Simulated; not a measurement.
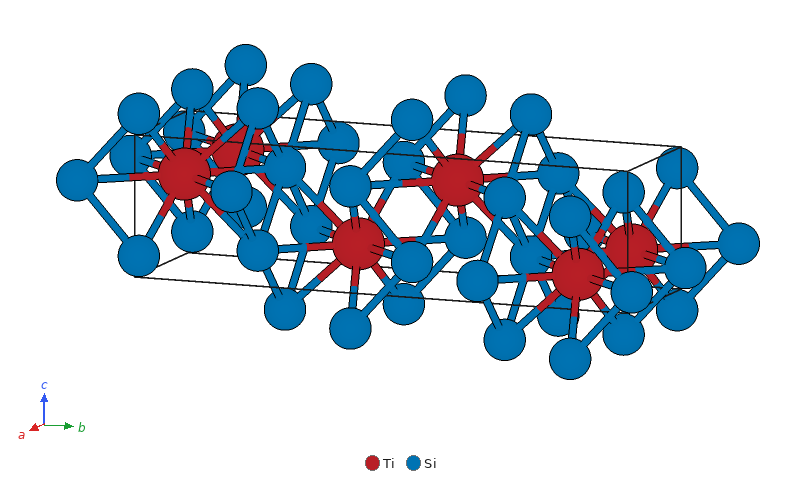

The crystal in a ball-and-stick representation, seen slightly off an axis. One conventional unit cell is outlined, and atoms on its boundary appear in each equivalent place. Some neighbours outside the box are added.

Lattice: a = 3.43 Å, b = 12.74 Å, c = 3.47 Å, α = 90.00°, β = 90.00°, γ = 90.00°.

The composition is TiSi₂.

> Give the crystal system and centring.

Base-centred orthorhombic.

> What is the Hermann-Mauguin symbol of the space group?

Cmcm (No. 63), with Ti on 4c, Si on 4c and Si on 4c.

> Describe the coordination of Ti.

Each Ti has ten Si at about 2.5 to 2.7 Å. Some metal-metal contacts may not be counted.

> How far does the bonding extend?

The bonds build a three-dimensional framework.

The cell started as a structure listed in the Materials Project. It was relaxed at fixed volume with DFT PBE, scalar-relativistic, plane waves, PAW.

At this level of theory the cell isn't at rest (compressed, at 21 GPa), so its distances can differ from those at equilibrium, the more so the softer the solid.

Timing: the PBE fixed-volume relaxation behind this (6 atoms in its input) needed 1.8 min of wall time on one thread of Arm Neoverse V1. Command: `dft run input.yaml --threads 1 --pin off --max-ram 2560MiB --backend cpu --events-out ev --progress --plain --runs-dir out`. The host was shared, so the time is rough. The program was a development build.
